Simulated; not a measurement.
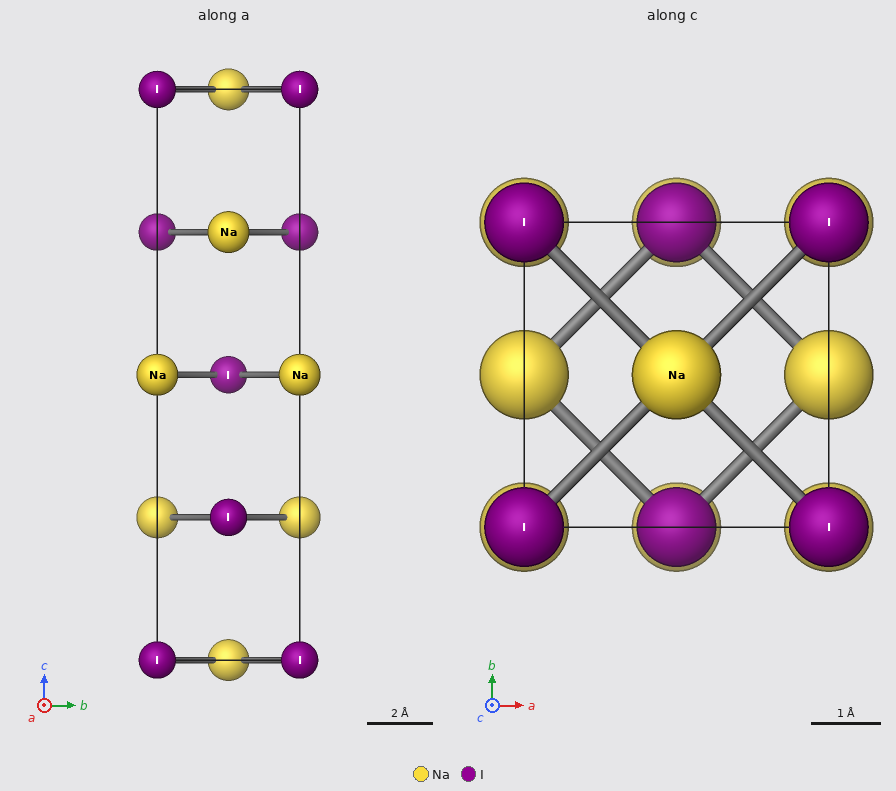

Ball-and-stick drawing of the structure, looking along the a axis and along the c axis. The conventional unit cell is outlined; an atom on or near a face, edge or corner is repeated at each equivalent position.

NaI, space group I4_1/amd (No. 141), a = 4.43 Å, b = 4.43 Å, c = 17.76 Å, α = 90.00°, β = 90.00°, γ = 90.00°.

The calculation used DFT PBE, scalar-relativistic, plane waves, PAW, with a 420 eV plane-wave basis, k-points about 0.25 Å⁻¹ apart, Gaussian smearing of 0.02 eV, no spin polarisation.

Is the electronic structure metallic or gapped?

Answer. An insulator at this level, with a gap of 3.24 eV on the k-mesh (the true edges may lie between mesh points, so the gap can be somewhat smaller).

The initial geometry was a structure listed in the Materials Project. The picture shows the end point of a geometry optimisation with DFT PBE, scalar-relativistic, plane waves, PAW.

Run time: the PBE cell relaxation behind this (4 atoms in its input) took 35 s of wall time on one thread of Intel Xeon Platinum 8175M (Skylake/Cascade Lake), with a peak memory of 0.61 GiB. The host was shared, so the time is rough. The program was a development build.
